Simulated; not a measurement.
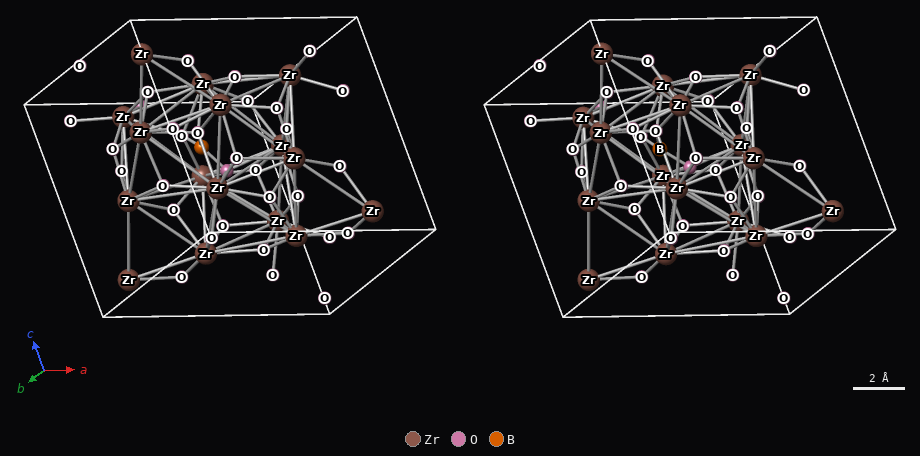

Two geometries of a defect cell of composition Zr16BO32 (cell charge +3), drawn at one scale. One is the start of a relaxation, the other its converged end. Style: ball-and-stick. Shown: the cell of the calculation (origin shifted), from a free direction.

Method: DFT PBE, scalar-relativistic, plane waves, PAW. Set-up: plane-wave cutoff 420 eV; k-point mesh 2 × 2 × 2; occupations gaussian; smearing width 0.01 eV; mesh shifted by (0.5, 0.5, 0.5); no spin polarisation; atoms relaxed in a fixed cell; force threshold 0.025 eV/Å; at most 45 steps.

> Which one is relaxed?

The left one is the relaxed one. Case: B interstitial, charge +3, atoms relaxed at the host's cell. Over 5 geometry steps the energy falls by 0.673 eV per cell of the calculation. Largest force component: 2.4 eV/Å at the start, 0.018 eV/Å at the end. The largest move is that of an O atom, 0.18 Å roughly along [−1 0 −1]. By element the largest moves are O 0.18 Å, B 0.13 Å, Zr 0.10 Å. The cell stays as it was. Among the contacts that change: O–Zr 2.276 → 2.449 Å, B–Zr 2.384 → 2.553 Å, O–Zr 2.334 → 2.423 Å, O–Zr 2.562 → 2.652 Å. Among the angles between lasting bonds that change: Zr–O–B 127.6° → 113.9°, Zr–O–Zr 129.5° → 139.0°, Zr–O–B 70.9° → 80.1°.

Limits of the set-up: the cell is charged, on a uniform background, and energies carry no finite-size correction.

Timing: the PBE relaxation behind this (49 atoms in its input) took 3 min of wall time on 4 threads of Arm Neoverse V2, with a peak memory of 2.7 GiB. Launch command: `dft run input.yaml --threads 4 --pin off --max-ram 10240MiB --backend cpu --events-out ev --progress --plain --runs-dir out`. The machine was shared, and the program was a development build.
